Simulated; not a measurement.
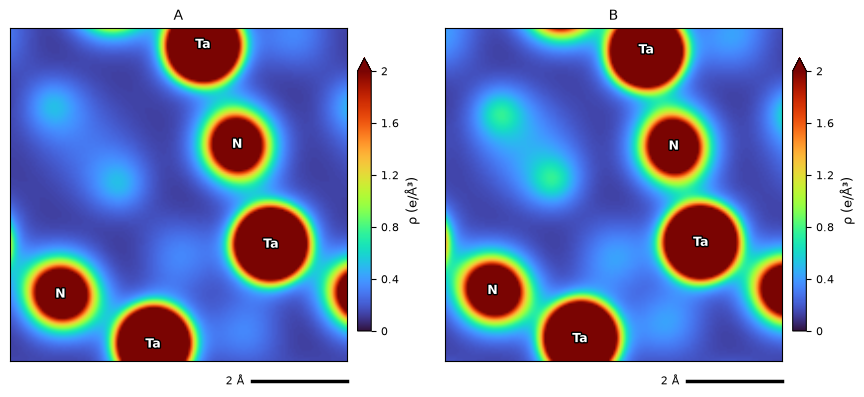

TaN. The valence electron density of two cells that differ in size and shape, on the (111) plane of each (indices in the axes of the calculation cell), at one length scale and on one colour scale: A has 13.8 Å³ an atom and B 12.2.

The calculation used DFT PBEsol, scalar-relativistic, plane waves, PAW.

In a PAW calculation such maps are meaningful between the atoms, not at the nuclei.

The larger cell:

```
CELL_PARAMETERS angstrom
5.62150 0.00000 0.00000
-2.81075 4.86836 0.00000
0.00000 0.00000 3.01973
ATOMIC_POSITIONS crystal
Ta 0.00000 0.00000 0.00000
Ta 0.33333 0.66667 0.50000
Ta 0.66667 0.33333 0.50000
N 0.50000 0.00000 0.00000
N 0.50000 0.50000 0.00000
N 0.00000 0.50000 0.00000
```

The smaller cell: a = 5.621 Å, b = 5.621 Å, c = 2.671 Å, α = 90.00°, β = 90.00°, γ = 120.00°.

**What does the compression do to the bonding and the properties?**

From the larger cell to the smaller, the shortest Ta–N contact goes from 2.22 to 2.10 Å, and the density at its midpoint from 0.57 to 0.73 e/Å³; the pressure goes from −39 to −4.0 GPa.

Cost: two timed runs behind this (PBEsol single point; inputs of 6 atoms) needed 26 s of wall time each, on 2 threads of Intel Xeon at 2.5 GHz (Skylake/Cascade Lake). The hosts were shared, so the times are rough. The program was a development build.
